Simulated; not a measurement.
Geometry relaxation of AlRu (part 2 of 2)

AlRu (Pm-3m, 2 atoms in the cell); DFT PBE, scalar-relativistic, plane waves, PAW, no spin polarisation; cutoff 420 eV, 14×14×14 k-mesh, Fermi–Dirac smearing of 0.15 eV. The structure derives from an entry of the Crystallography Open Database. It belongs to a series of runs on one base structure; here: relaxed at 3 GPa.

Geometry of the input (Å; fractional positions):
```
3.0062  0.0000  0.0000
0.0000  3.0062  0.0000
0.0000  0.0000  3.0062
Al 0.0000  0.0000  0.0000
Ru 0.5000  0.5000  0.5000
```

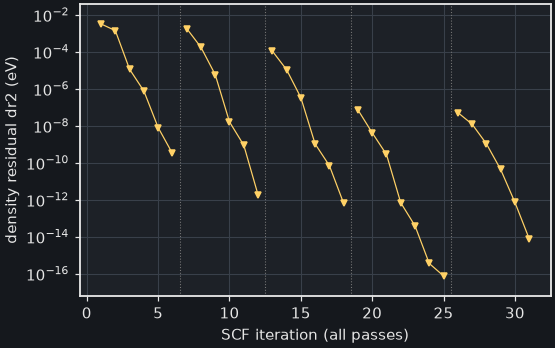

Figure 1. Convergence of the self-consistent field: density residual dr2 against the SCF iteration. The dotted lines part the SCF passes of the relaxation: geometry steps, rejected trials and re-solves on a re-selected basis. The 5 passes take 6 to 7 iterations each, 31 in all.

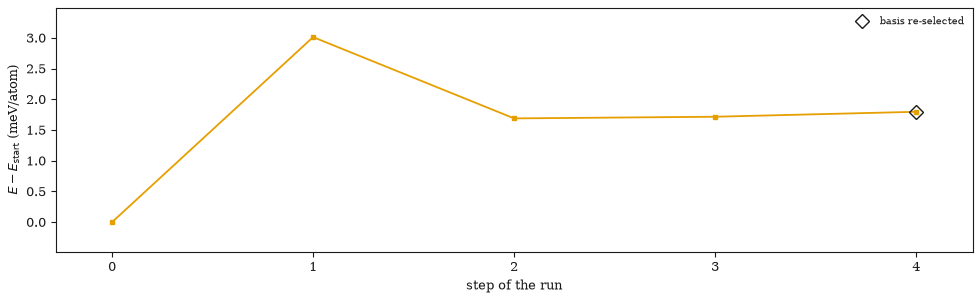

Figure 2. Progress of the relaxation, step by step (the first geometry is step 0 here and step 1 in the log). The energy rises by 1.7 meV per atom in 3 geometry steps. With the target pressure of 3 GPa, the enthalpy E + pV changes by −1.9 meV per atom. All forces vanish by symmetry, so only the cell relaxes. Pressure: 0.00 GPa at the start and 3.00 GPa at the end. The atoms keep their places relative to the cell (all moves are under 0.005 Å). A last SCF at the same geometry on a re-selected plane-wave basis shifts the energy by +0.1 meV per atom.

```
basis re-selected at this cell: Δ(F+E_penalty+E_count) = +1.610e-4 eV, ΔP = -0.001 GPa vs the last step (what re-selecting the basis moved, of the pressure what is left beyond the Pulay correction that the steps carried, after the strain that the cell walked since its last selection, with what the two solves' SCF thresholds leave and, on support functions, any second-order correction that the steps lacked; it is no measure of the basis error at this ecutwfc). The dense FFT grid was sized anew with the basis: this SCF ran on 20×20×20 points, the steps before it on 24×24×24, so part of this shift can come from that change (see relax.cell in the input reference). This SCF's stress stands 6.89e-4 GPa from its target on what of the cell is left free (relax.cell.stress_tol is 2.00e-2 GPa) and its largest allowed force component is 2.54e-29 eV/Å (relax.f_tol is 1.00e-3 eV/Å): within both
SCF converged after 6 iterations
Free energy (F): -6417.521467 eV
Harris-Foulkes:  -6417.521467 eV  (|F-HF|=1.82e-12)
Internal energy: -6417.406447 eV  (E = F + TS)
E sigma→0 (E₀):  -6417.463957 eV
Entropy (-TS):   -0.115020 eV (-57.510 meV/atom)
Fermi energy:    16.148743 eV
--- Per-component energies (eV) ---
  E_band       = -119.764218
  E_kinetic    = 543.339988
  E_local      = -1798.291622  (includes V_loc(G=0)·N_el)
  E_nonlocal   = 354.682887
  E_hartree    = 639.081055
  E_xc         = -232.249793
  E_vxc        = -270.757821  (∫ρ·V_xc dr)
  E_paw        = -3929.243857  (= ΣΔE_a)
  E_vpaw       = -226.899582  (= ΣTr[D̂ρ^β])
  E_aug_tail   = -0.000174  (compensation charges beyond the density's cutoff)
  E_ewald      = -1994.724931
  E_smearing   = -0.115020  (= −TS)
  E_closure    = 0.000000  (closes the sum)
  Σ components = -6417.521467   (vs F -6417.521467, Δ=0.00e0)
--- Forces (eV/Å), atoms counted from 1 ---
  atom   1  Al     0.00000000    -0.00000000    -0.00000000
  atom   2  Ru    -0.00000000    -0.00000000     0.00000000
  max |Σ_I F_I| component: 5.02e-29 eV/Å
--- Stress (GPa, compression-positive) ---
        2.999311       0.000000      -0.000000
        0.000000       2.999311       0.000000
       -0.000000       0.000000       2.999311
  P = ⅓ Tr σ = 2.9993 GPa (29.993 kbar)
--- Band table (eV; the first three rows and the last of 120) ---
  k-point 0: bands = ["-55.6794", "-25.6312", "-25.6312", "-25.6312", "6.4536", "12.5488", "12.5488", "16.2927", "16.2927", "16.2927", "22.1946", "22.1946", "22.1946", "27.0433"]
  k-point 1: bands = ["-55.6786", "-25.6417", "-25.6303", "-25.6303", "6.5514", "12.5832", "12.5834", "16.1695", "16.1695", "16.3048", "21.7103", "22.3918", "22.3918", "26.8220"]
  k-point 2: bands = ["-55.6765", "-25.6711", "-25.6279", "-25.6279", "6.8404", "12.6583", "12.6826", "15.8554", "15.8554", "16.3390", "20.6856", "22.9282", "22.9282", "26.2446"]
  k-point 119: bands = ["-55.6334", "-25.7913", "-25.7913", "-25.7913", "11.4855", "11.4855", "11.4855", "17.7439", "17.7439", "18.6950", "20.2432", "20.2432", "20.2432", "24.6469"]
--- Relaxed structure (4 steps of the walk, 4 accepted, 1 SCFs on fresh bases) ---
  F+E_penalty+E_count = -6417.52146739 eV   max|allowed force component| = 2.538e-29 eV/Å   (the final SCF, on the basis selected at the relaxed cell)
  cell:  # Å, volume = 26.7778 Å³
    - [2.9917482428712154, 3.2098832406453924e-35, 6.419766481290786e-35]
    - [3.2098832406453924e-35, 2.9917482428712154, 3.209883240645393e-35]
    - [6.419766481290786e-35, 3.209883240645393e-35, 2.9917482428712154]
  atoms:
    - { symbol: Al, position: [-8.341938423851335e-38, -1.6162505687394028e-37, 1.6683876838416243e-37] }
    - { symbol: Ru, position: [0.49999999999999994, 0.49999999999999994, 0.49999999999999994] }
```

Trajectory as extended XYZ (Å, eV, eV/Å), 5 frames, from step=1 to step=5:
```
2
Lattice="3.0062 0.0000 0.0000 0.0000 3.0062 0.0000 0.0000 0.0000 3.0062" Properties=species:S:1:pos:R:3:forces:R:3 step=1 energy=-6417.52506 pressure_GPa=-0.00
Al    0.0000    0.0000    0.0000    0.0000   0.0000   0.0000
Ru    1.5031    1.5031    1.5031    0.0000   0.0000   0.0000
2
Lattice="2.9872 0.0000 0.0000 0.0000 2.9872 0.0000 0.0000 0.0000 2.9872" Properties=species:S:1:pos:R:3:forces:R:3 step=2 energy=-6417.51904 pressure_GPa=3.98
Al    0.0000    0.0000    0.0000    0.0000   0.0000   0.0000
Ru    1.4936    1.4936    1.4936    0.0000   0.0000   0.0000
2
Lattice="2.9919 0.0000 0.0000 0.0000 2.9919 0.0000 0.0000 0.0000 2.9919" Properties=species:S:1:pos:R:3:forces:R:3 step=3 energy=-6417.52168 pressure_GPa=2.98
Al    0.0000    0.0000    0.0000    0.0000   0.0000   0.0000
Ru    1.4959    1.4959    1.4959    0.0000   0.0000   0.0000
2
Lattice="2.9917 0.0000 0.0000 0.0000 2.9917 0.0000 0.0000 0.0000 2.9917" Properties=species:S:1:pos:R:3:forces:R:3 step=4 energy=-6417.52163 pressure_GPa=3.00
Al    0.0000    0.0000    0.0000    0.0000   0.0000   0.0000
Ru    1.4959    1.4959    1.4959    0.0000   0.0000   0.0000
2
Lattice="2.9917 0.0000 0.0000 0.0000 2.9917 0.0000 0.0000 0.0000 2.9917" Properties=species:S:1:pos:R:3:forces:R:3 step=5 energy=-6417.52147 pressure_GPa=3.00
Al    0.0000    0.0000    0.0000    0.0000   0.0000   0.0000
Ru    1.4959    1.4959    1.4959    0.0000   0.0000   0.0000
```

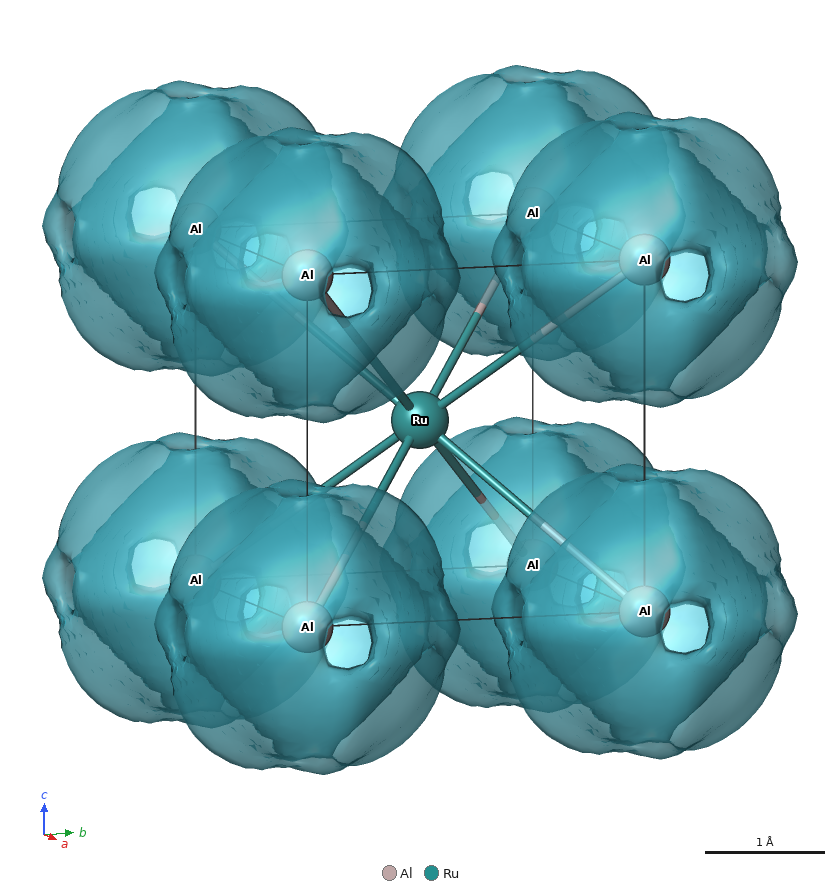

Figure 3. Isosurface of the ELF at 0.45 (cyan), seen slightly off an axis. Only the valence region is drawn (cores and ρ < 0.01 e/Å³ removed). Sticks mark near contacts. The outline is the cell set on symmetry axes. Values along some short contacts: Al–Ru (2.59 Å): the ELF is about 0.40 at the midpoint (no shared electron pair). In a PAW calculation such maps are meaningful between the atoms, not at the nuclei.

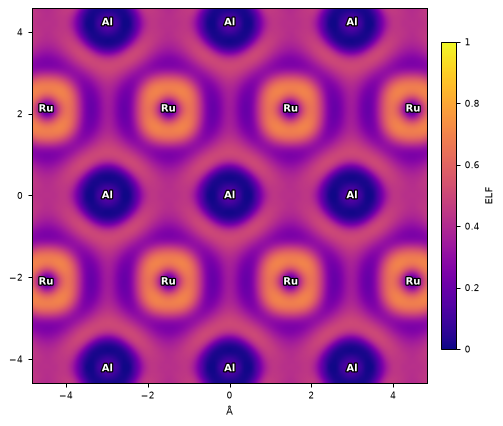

Figure 4. ELF on the (101) plane of the conventional cell. Al–Ru (2.59 Å): the ELF is about 0.40 at the midpoint (no shared electron pair). The strong features right at Ru lie inside the PAW spheres (semicore, d or f shells) and say nothing about bonding.

The PBE cell relaxation behind this (2 atoms in its input) needed 11 s (wall time) on one thread of AMD EPYC 7R13 (Zen 3), with a peak memory of 0.41 GiB. Command: `dft run input.yaml --threads 1 --pin off --max-ram 3072MiB --backend cpu --events-out ev --progress --plain --runs-dir out`. The host was shared with other jobs. The program was a development build.
